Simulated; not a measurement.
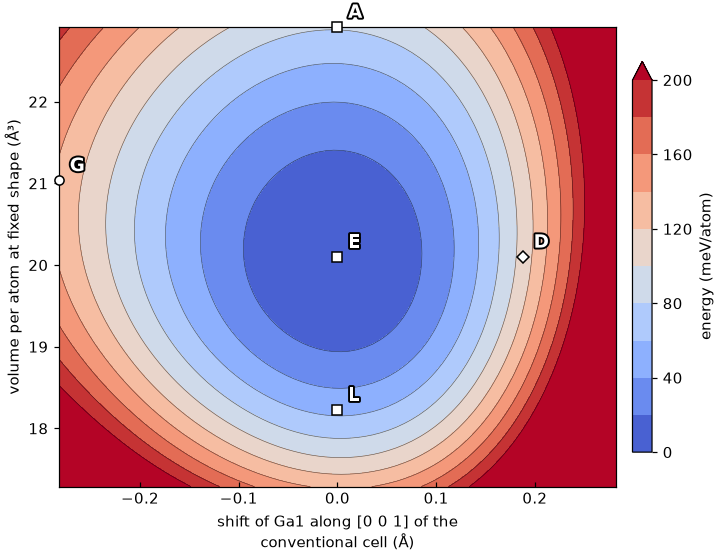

GaP (P6_3mc, No. 186; 4 atoms in the cell). 
- The energy is mapped over a free internal coordinate and the cell.
- First axis: shift of Ga1 along [0 0 1] of the conventional cell, Cartesian (0 0 1), its symmetry partners moved as symmetry demands (measured in the relaxed cell). Second axis: volume per atom at fixed shape.
- Nothing is relaxed (all other coordinates fixed).
- Grid: 7 × 7 points.
- Points are written as (first, second).
- Energies: meV/atom, counted from the lowest grid point.
- The band gap closes in part of the range.
- These are results of DFT PBEsol, scalar-relativistic, plane waves, PAW, not measurements. Settings: cutoff 420 eV, k-mesh 9×9×4 in the order of the run's cell vectors, gaussian smearing 0.05 eV, no spin polarisation.

The picture shows filled contours, one colour for all values above the top of the scale, lettered points. Between grid points the surface is interpolated.

Rank the lettered points by energy, lowest first.

Answer. E (0 meV/atom), L (55 meV/atom), A (82 meV/atom), D (108 meV/atom), G (136 meV/atom).

What kind of point is each of D, E, L: minimum, saddle, maximum or slope?

Answer. D: on a slope; E: minimum; L: on a slope. (In these two coordinates alone; a stationary point may lie a little off the grid point.)

PAW datasets: the set soft_1.

Cost: the run behind this (4 atoms in its input) took 11 min on one thread of Arm Neoverse N1. The command was `dft run input.yaml --threads 1 --pin off --max-ram 2048MiB --backend cpu --events-out ev --progress --plain --runs-dir out`. The host was shared, so the time is rough. The program was a development build.
